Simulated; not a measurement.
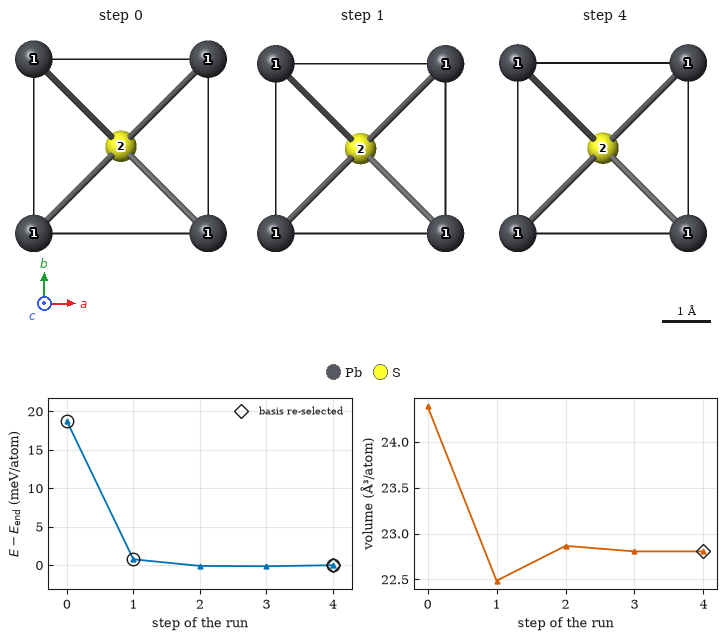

Frames of a relaxation of a crystal of PbS (set up in Pm-3m), marked on the history of the run. A ball-and-stick model of the cell of the calculation, seen along the c axis.

The run lets cell and atoms move.

These are results of Kohn-Sham DFT of a periodic cell, PBEsol, built-in PAW, not measurements.

Input file:
```yaml
crystal:
  lattice:
    - [3.653659, 0.0, 0.0]
    - [0.0, 3.653659, 0.0]
    - [0.0, 0.0, 3.653659]
  atoms:
    - { symbol: Pb, position: [0.0, 0.0, 0.0] }
    - { symbol: S, position: [0.5, 0.5, 0.5] }
hamiltonian:
  xc: pbesol
  pseudopotentials: { kind: paw }
kpoints:
  mp_grid: { grid: [7, 7, 7] }
scf:
  occupations: { method: fermi_dirac, width: 0.05 }
output:
  forces: true
  stress: true
  eigenvalues: true
relax:
  f_tol: 0.01
  max_steps: 40
  cell: { stress_tol: 0.05 }
```

Run as
```bash
dft run input.yaml --threads 2 --pin off --max-ram 5632MiB --backend cpu --events-out ev --progress --plain --runs-dir out
```

### Describe the path.

After 3 accepted moves (4 points after the start) the energy has fallen by 18.8 meV per atom. All forces vanish by symmetry, so only the cell relaxes. The pressure goes from −3.52 to −0.01 GPa. The SCF was repeated once at an unchanged geometry on a basis and grid sized afresh for the cell, which shifted the energy by 0.1 meV per atom at most. No atom moves by more than 0.005 Å relative to the cell. The volume changes by −6.5 %, with a = b = c 3.654 → 3.573 Å (−2.2 %). Among the contacts that change: Pb1–S2 3.164 → 3.094 Å. The space group stays Pm-3m (No. 221). Cost: 2.9 s on 2 threads of Arm Neoverse V2 (shared host), peak memory 0.3 GiB. Energy changes below include the shifts from bases selected anew. From step 0 to 1: volume −7.8 %, energy −18.0 meV per atom. From step 1 to 4: volume +1.4 %, energy −0.8 meV per atom.

```
step  E − E(0), meV/atom  pressure, GPa  volume, Å³/atom                      note
   0                0.00          -3.52           24.387                          
   1              -17.99           0.95           22.486                          
   2              -18.85          -0.18           22.866                          
   3              -18.89          -0.01           22.806                          
   4              -18.76          -0.01           22.806  same geometry, new basis
```
